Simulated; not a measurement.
Consider Ta4N5.

```xyz
18
Lattice="6.5965 0.0000 0.0000 0.0000 -6.5965 0.0000 0.0000 0.0000 -4.1445" Properties=species:S:1:pos:R:3 pbc="T T T"
Ta    0.6849   -4.7032   -2.0722
Ta    3.9832   -1.4049    0.0000
Ta    1.8933   -0.6849   -2.0722
Ta    5.1916   -3.9832    0.0000
Ta    4.7032   -5.9116   -2.0722
Ta    1.4049   -2.6133    0.0000
Ta    2.6133   -5.1916    0.0000
Ta    5.9116   -1.8933   -2.0722
N     0.0000    0.0000   -2.0722
N     3.2983   -3.2983    0.0000
N     5.2617   -3.8946   -2.0722
N     1.9635   -0.5963    0.0000
N     2.7019   -5.2617   -2.0722
N     6.0002   -1.9635    0.0000
N     0.5963   -4.6331    0.0000
N     3.8946   -1.3348   -2.0722
N     1.3348   -2.7019   -2.0722
N     4.6331   -6.0002    0.0000
```

Space group I4/m; a structure from a database of computed crystals, not necessarily the ambient phase; changed on purpose from its base cell (volume × 0.91, shape and atoms relaxed); computed pressure about 36 GPa in this cell; computed without spin polarisation.

These are results of DFT PBEsol, scalar-relativistic, plane waves, PAW, not measurements.

Q: What will maps of the valence pseudo-density and electron localisation function show?

A: Ta–N (2.08 Å): the density is about 0.74 e/Å³ at the midpoint; the ELF peaks at about 0.80 in the valence shell of N, 0.6 Å from its nucleus, and drops to about 0.20 between the two atoms (no shared electron pair shows on this line).

Q: Does the calculation make it a metal, or give it a gap?

A: It has no gap at the Fermi level in this calculation; for some compounds with open d or f shells that is a failure of the functional, or of the magnetic order tried, and not a property.

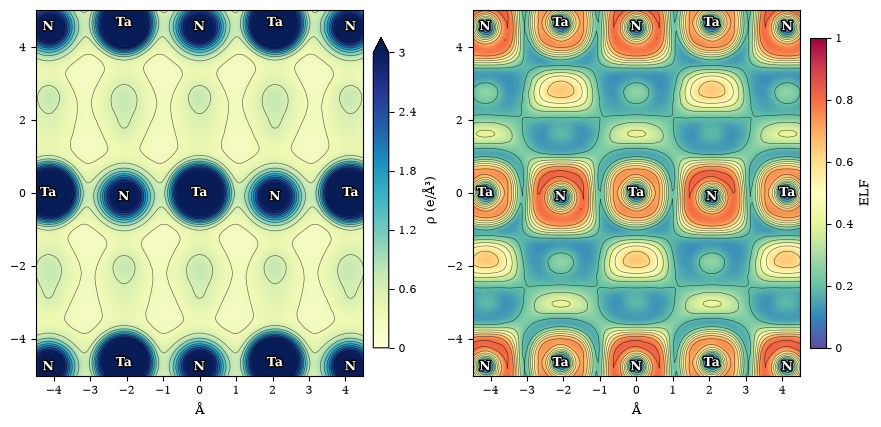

Computed valence pseudo-density and electron localisation function on the (110) plane of the conventional cell, in this order. Atoms just off the plane (N, 0.9 Å away) can leave unmarked features too.

Run time: the PBEsol fixed-volume relaxation behind this (9 atoms in its input) needed 97 s (wall time) on 2 threads of Arm Neoverse V2, with a peak memory of 0.71 GiB. Launch command: `dft run input.yaml --threads 2 --pin off --max-ram 5120MiB --backend cpu --events-out ev --progress --plain --runs-dir out`. The host was shared, and the program was a development build.
